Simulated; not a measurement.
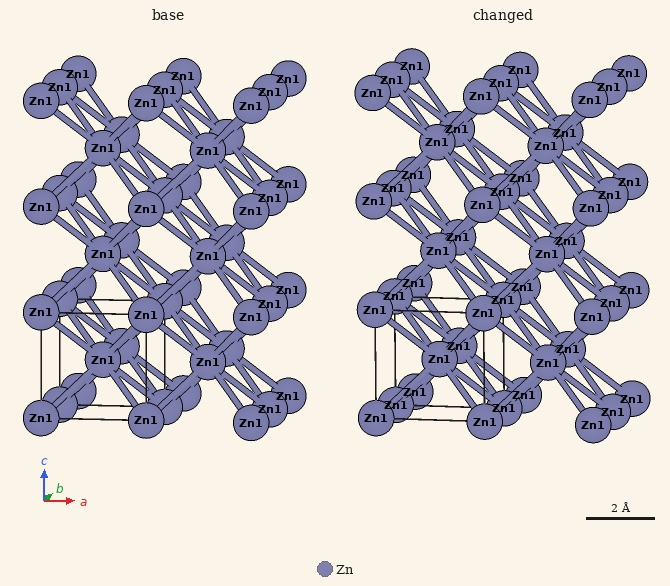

Left: a symmetric starting cell of Zn. Right: the same structure after one change, at the same scale. A ball-and-stick model of the conventional cell (2 times the calculation's cell), repeated 2 × 2 × 3 with one cell outlined, seen slightly off an axis. Lengths and directions refer to the drawn axes.

All numbers below come from DFT PBEsol, scalar-relativistic, plane waves, PAW. Set-up: plane-wave cutoff 420 eV; k-point mesh 16 × 16 × 16; occupations gaussian; smearing width 0.1 eV; no spin polarisation.

What distinguishes the right structure from the left one?

Answer. The cell is strained by +4.4 % along [1 1 −1], +3.0 % roughly along [2 −3 0], +1.8 % along [2 1 3] (volume +9.4 %), the atoms keeping their fractional coordinates. No relaxation follows. The starting cell wasn't computed here and needn't be at equilibrium, so the pressure needn't be due to the change alone.

How do the computed properties respond?

Answer. The pressure is −8.7 GPa (not all of it need come from the change, since the unchanged cell can be under pressure at this level too). The principal stresses (compression positive) are −8.4 GPa along [2 1 3], −8.7 GPa roughly along [2 −3 0], −9.1 GPa along [1 1 −1]. All forces vanish by symmetry. Near-neighbour distances before and after: Zn–Zn 2.718 → 2.777 to 2.838 Å. The space group (tolerance 0.01 Å) goes from Im-3m (No. 229) to P-1 (No. 2).

Cost: the PBEsol single point behind this needed 15 s of wall time on one thread of Intel Xeon 6975P-C (Granite Rapids), with a peak memory of 0.69 GiB. Command: `dft run input.yaml --threads 1 --pin off --max-ram 1331MiB --backend cpu --events-out ev --progress --plain --runs-dir out`. The host was shared, so the time is rough. The program was a development build.
